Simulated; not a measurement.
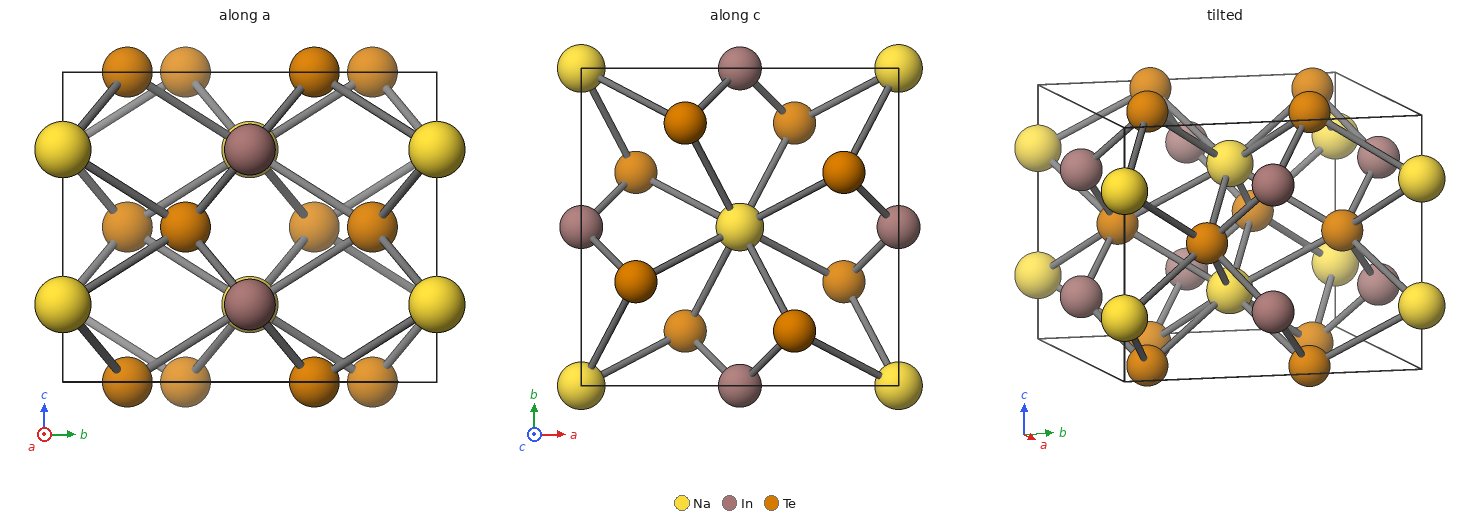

Structure drawing (ball-and-stick), viewed along the a axis, along the c axis and slightly off an axis. One conventional unit cell is framed, with atoms on its boundary repeated.

The lattice constants are a = 8.51 Å, b = 8.51 Å, c = 7.06 Å, α = 90.00°, β = 90.00°, γ = 90.00°.

> Count the atoms and give the formula.

NaInTe₂. The cell holds 4 Na, 4 In, 8 Te, counting shared atoms by their share.

> Give the crystal system and centring.

Body-centred tetragonal.

> Which of the 230 space groups is it?

I4/mcm (No. 140), with Na on 4a, In on 4b and Te on 8h.

> What is Te bonded to?

Each Te has four Na and two In (about 3.6 Å to Na, 2.7 Å to In).

> What is the dimensionality of the bonded network?

With all bonds counted the structure is a three-dimensional framework. Leaving out the bonds to Na, what remains is InTe2 chains along [001].

Starting structure: a structure listed in the Materials Project, with elements exchanged, so it need not be a known form of the compound. The cell was then strained or its atoms displaced on purpose. It was run through an electronic-structure code as a DFT input.

At this level of theory the cell isn't at rest (force components up to 0.9 eV/Å), so its distances can differ from those at equilibrium, the more so the softer the solid.

Timing: the r2SCAN single point behind this (8 atoms in its input) took 74 s (wall time) on one thread of Arm Neoverse V2, with a peak memory of 1.4 GiB. Command: `dft run input.yaml --threads 1 --pin off --max-ram 2560MiB --backend cpu --events-out ev --progress --plain --runs-dir out`. The host was shared, and the program was a development build.
